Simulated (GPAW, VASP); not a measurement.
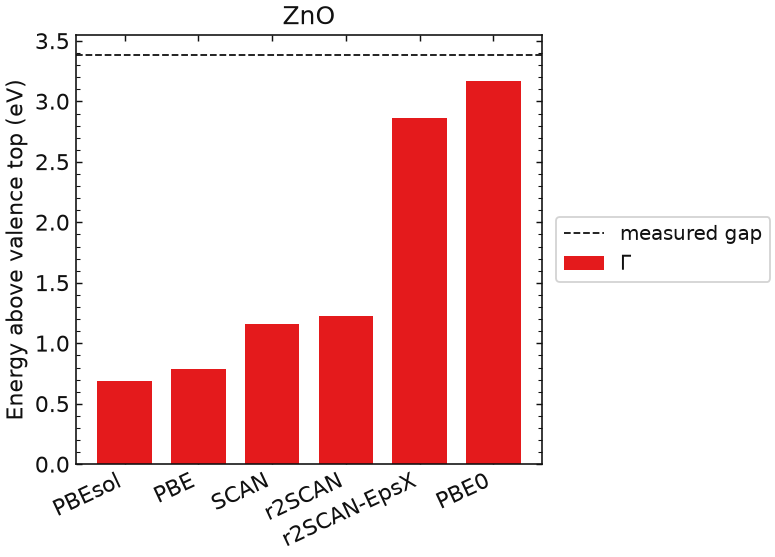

Lowest conduction level at Γ, counted from the valence-band top at Γ, by several methods on one cell of wurtzite ZnO, space group P6_3mc (No. 186), 4 atoms in the cell; a = 3.249 Å, c = 5.206 Å (hexagonal axes). All runs are without spin-orbit coupling and carry no moments. The dashed line is the measured gap, 3.38 eV (doi:10.1021/acsomega.3c06556).

Q: How far does each method lie from the measured gap?

A: The misses are −2.69 eV for PBEsol, −2.59 eV for PBE, −2.22 eV for SCAN, −2.15 eV for r2SCAN, −0.52 eV for r2SCAN-EpsX and −0.21 eV for PBE0. PBE0 is closest on these settings. The measured value also holds zero-point and thermal shifts, which these runs lack.

Q: How do the methods rank at Γ?

A: From low to high: PBEsol 0.69, PBE 0.79, SCAN 1.16, r2SCAN 1.23, r2SCAN-EpsX 2.86, PBE0 3.17 eV. Too close to rank are SCAN against r2SCAN (different programs, potentials, meshes and cutoffs).

```
     method  program  Γ (eV)
     PBEsol     VASP    0.69
        PBE     VASP    0.79
       SCAN     GPAW    1.16
     r2SCAN     VASP    1.23
r2SCAN-EpsX     VASP    2.86
       PBE0     VASP    3.17
```

Settings. PBEsol: VASP PAW PBE potentials, release 64 (Zn, O), 9×9×5 k mesh, 520 eV cutoff, Fermi-Dirac smearing of 0.05 eV (VASP 6.6.1). PBE: VASP PAW PBE potentials, release 64 (Zn, O), 11×11×6 k mesh, 800 eV cutoff, Gaussian smearing of 0.01 eV (VASP). SCAN: GPAW PAW data sets (gpaw-data 1.2.1), 6×6×3 k mesh, 800 eV cutoff, Fermi-Dirac smearing of 0.05 eV (GPAW 26.7.0). r2SCAN: VASP PAW PBE potentials, release 64 (Zn, O), 10×10×6 k mesh, 520 eV cutoff, Gaussian smearing of 0.02 eV (VASP 6.6.1). r2SCAN-EpsX: a hybrid whose share of exact exchange is set to 1/ε∞, VASP PAW PBE potentials, release 64 (Zn, O), 6×6×4 k mesh, 520 eV cutoff, Gaussian smearing of 0.02 eV (VASP 6.6.1). PBE0: VASP PAW PBE potentials, release 64 (Zn, O), 6×6×4 k mesh, 520 eV cutoff, Gaussian smearing of 0.02 eV (VASP 6.6.1).

These are six of the 27 methods that were run on this cell. The runs come from different programs and meshes, which adds differences of its own. PBEsol, SCAN, r2SCAN, r2SCAN-EpsX and PBE0: the PAW data sets were made with another functional. LDA, GGA and most meta-GGA functionals understate gaps. r2SCAN-EpsX and PBE0: the k mesh is thin for exact exchange. SCAN: the k mesh is coarse.

Wall times: SCAN band structure in GPAW, 3.6 min on one thread. Between them, the runs used 1 to 4 threads or MPI ranks of various AMD EPYC and Intel Xeon processors. The hosts were shared with other jobs, which can slow a run.
